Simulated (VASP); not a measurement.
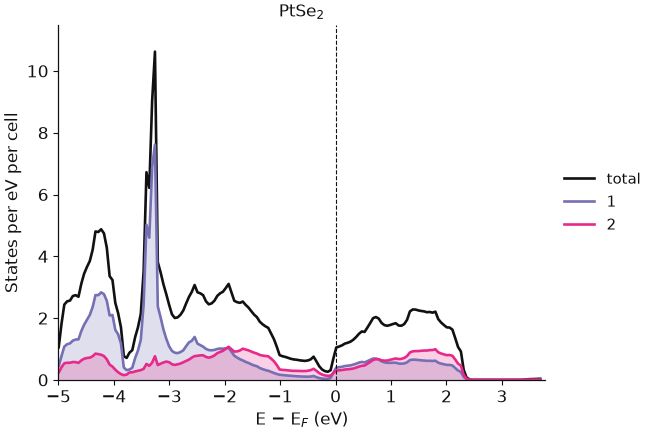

Density of states. Energies are counted from the Fermi level. The partial curves are projected inside the PAW spheres; the rest of the total lies in parts that aren't drawn and between the spheres.

The material is CdI2-type PtSe$_{2}$, space group P-3m1 (No. 164), 3 atoms in the cell; a = 3.771 Å, c = 4.823 Å (hexagonal axes).

VASP 6.6.1; PBE with D3(BJ) dispersion, VASP PAW PBE potentials, release 64 (Pt, Se), no spin polarisation, no spin-orbit coupling, 15×15×10 k mesh in the self-consistent step, 520 eV cutoff, Gaussian smearing of 0.1 eV.

Assign each number in the legend. The candidates: Pt d, Se p.

1 is Pt d; 2 is Se p.

What is the density of states at the Fermi level?

It is a metal. The density of states is about 0.83 per eV and cell at the Fermi level (mean within 0.1 eV) and changes fast nearby: within 0.3 eV it runs from 0.26 to 1.3 per eV and cell.

The density of states was taken on a 23×23×15 mesh with the tetrahedron method. Spin-orbit coupling is left out, which matters for Pt and Se. The cell was derived from a database entry in an earlier step, so it needn't be the measured one.

Cost: the VASP run behind this (3 atoms in its input) needed 3.4 min on one MPI rank of Intel Xeon 6975P-C (Granite Rapids). The command was `mpirun -np 1 vasp_std > vasp.out`. The host was shared with other jobs.
